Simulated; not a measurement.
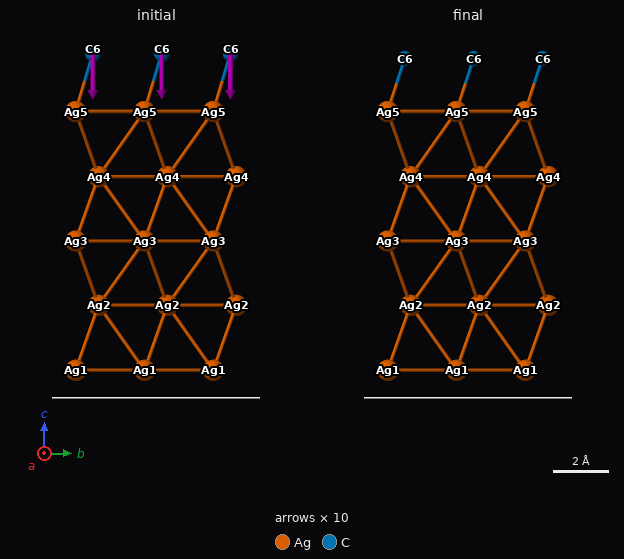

The structure of a slab of composition Ag5C (cut from the P6_3/mmc phase) before (left) and after (right) a constrained relaxation, at one scale. The purple arrows give the displacements, 10 times their true length.

A ball-and-stick model of the 2 × 3 repeat of the cell, outlined in the plane, without the vacuum, seen along the a axis.

Case: C over the place (0/4, 1/4) of the surface cell, its height relaxed. The slab is the (0 0 1) face of Ag with C on it. 5 atoms are held fixed.

Theory: DFT r2SCAN, scalar-relativistic, plane waves, PAW.

Input file:
```yaml
crystal:
  lattice:
    - [2.9036957655, 0.0, 0.0]
    - [-1.4518478828, 2.5146742978, 0.0]
    - [0.0, 0.0, 28.4956926574]
  atoms:
    - { symbol: Ag, position: [0.6666666667, 0.3333333333, 0.2982906961] }
    - { symbol: Ag, position: [0.3333333333, 0.6666666667, 0.3815988366] }
    - { symbol: Ag, position: [0.6666666667, 0.3333333333, 0.4641751603] }
    - { symbol: Ag, position: [0.3333333333, 0.6666666667, 0.5467483729] }
    - { symbol: Ag, position: [0.6666666667, 0.3333333333, 0.6303000642] }
    - { symbol: C, position: [0.6666666667, 0.5833333333, 0.7039954127] }
basis:
  ecutwfc: 500
kpoints:
  mp_grid: { grid: [12, 12, 1] }
hamiltonian:
  xc: r2scan
scf:
  occupations: { method: gaussian, width: 0.1 }
output:
  forces: true
  eigenvalues: true
  write_density: true
  write_potential: true
  elf: true
  volumetric_format: npy
relax:
  adjacent_minimum: "off"
  f_tol: 0.02
  max_steps: 25
  constraints: [{ sites: [0, 1, 2, 3, 4] }, { site: 5, fix: xy }]
efield:
  axis: 3
  dipole_correction: true
  ramp_width: 0.04
```

Command:
```bash
dft run input.yaml --threads 4 --pin off --max-ram 10240MiB --backend cpu --events-out ev --progress --plain --runs-dir out
```

Q: What changed between the two?

A: The atom that moves furthest is C6 (0.17 Å along the normal (−c)). Ag stays in place. The cell stays as it was. Near-neighbour distances that change, for instance: Ag5–C6 2.222 → 2.065 Å. The energy falls by 74.2 meV per cell of the calculation in 3 geometry steps. The largest force component left free by the constraints goes from 0.78 to 0.0016 eV/Å.

Limits of the set-up: the periodic images lie only 2.9 Å apart, so the values are limited by the cell's size.

The r2SCAN relaxation behind this (6 atoms in its input) needed 3 min of wall time on 4 threads of Arm Neoverse V2, with a peak memory of 1.8 GiB. The host was shared, and the program was a development build.
